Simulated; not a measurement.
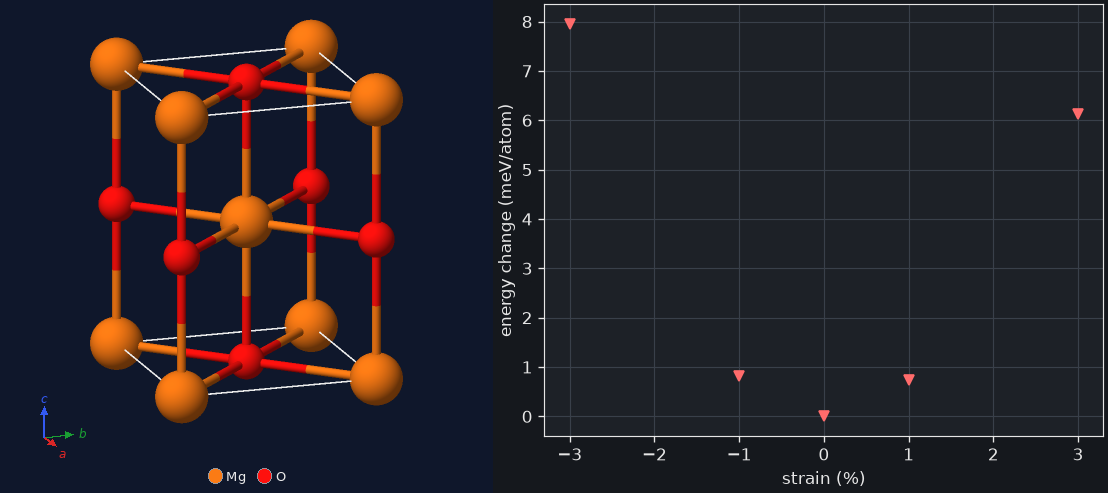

The picture above shows the energy change against strain for MgO, space group Fm-3m (No. 225). The cell is drawn beside the plot.

Starting cell:
```
CELL_PARAMETERS angstrom
2.10220 2.10220 0.00000
-2.10220 2.10220 0.00000
0.00000 0.00000 4.20440
ATOMIC_POSITIONS crystal
Mg 0.00000 0.00000 0.00000
Mg 0.50000 0.50000 0.50000
O 0.50000 0.50000 0.00000
O 0.00000 0.00000 0.50000
```

Computed with an electronic-structure code: energy, stress and cell of a relaxed crystal along a series of strains, atoms and what the cell freedom names relaxed within the symmetry; plane waves with PAW datasets, Γ-centred k mesh; energies extrapolated to zero smearing. Level: r2SCAN, no spin polarisation.

wave cutoff 500 eV; k mesh 8×8×6; occupations Gaussian; smearing width 0.02 eV; strain kind uniaxial along c; cell freedom lengths a and b free, angles held.

The points at strain −2 % and 2 % are left out of the plot. What values does the calculation give there?

| strain (%) | energy change (meV/atom) |
| --- | --- |
| −2 | 3.38 |
| 2 | 2.84 |

Wall-clock times with 4 atoms in the input: r2SCAN single point, 6 s on one thread of Intel Xeon Platinum 8259CL (Skylake/Cascade Lake); r2SCAN cell relaxation (6 runs), 6.2 to 12 s each on one thread of Intel Xeon Platinum 8488C (Sapphire Rapids). Each time covers all that its run computed. The hosts were shared, and the program was a development build.
